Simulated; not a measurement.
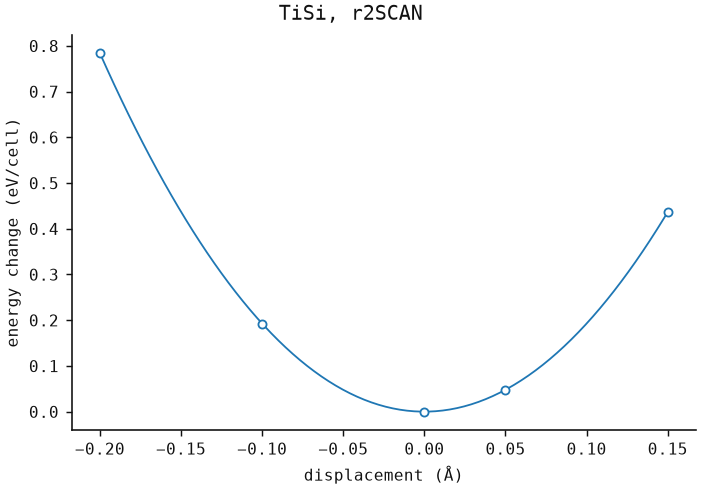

Plotted: energy change against displacement for TiSi, space group Pnma (No. 62).

Starting cell:
```
CELL_PARAMETERS angstrom
6.50165 0.00000 0.00000
0.00000 3.63548 0.00000
0.00000 0.00000 4.98819
ATOMIC_POSITIONS crystal
Ti 0.67599 0.25000 0.37139
Ti 0.32401 0.75000 0.62861
Ti 0.82401 0.75000 0.87139
Ti 0.17599 0.25000 0.12861
Si 0.54389 0.25000 0.85535
Si 0.45611 0.75000 0.14465
Si 0.95611 0.75000 0.35535
Si 0.04389 0.25000 0.64465
```

Method: all atoms of one element of a crystal moved along a line, all else fixed, by plane-wave density functional theory with PAW datasets, free energies less that of the undisturbed cell; scalar-relativistic. Level: r2SCAN, no spin polarisation.

| setting | value |
| --- | --- |
| wave cutoff | 500 eV |
| k mesh | 6×12×8 |
| occupations | Gaussian |
| smearing width | 0.15 eV |
| k shift | (0, 0, 0) (mesh steps) |
| start | relaxed |
| moved element | Si |
| direction | (0.7071, −0.7071, 0) (Cartesian unit vector) |

> Is the starting structure at a minimum along this coordinate?

Yes: the energy rises on both sides of the starting structure, which is therefore a minimum along this path.

Timing: 5 of the runs behind this (r2SCAN single point; inputs of 8 atoms) took 45 s to 2 min of wall time each (median 1.9 min), on 2 threads of Arm Neoverse V1 or Intel Xeon Platinum 8488C (Sapphire Rapids). The hosts were shared with other jobs. The program was a development build.
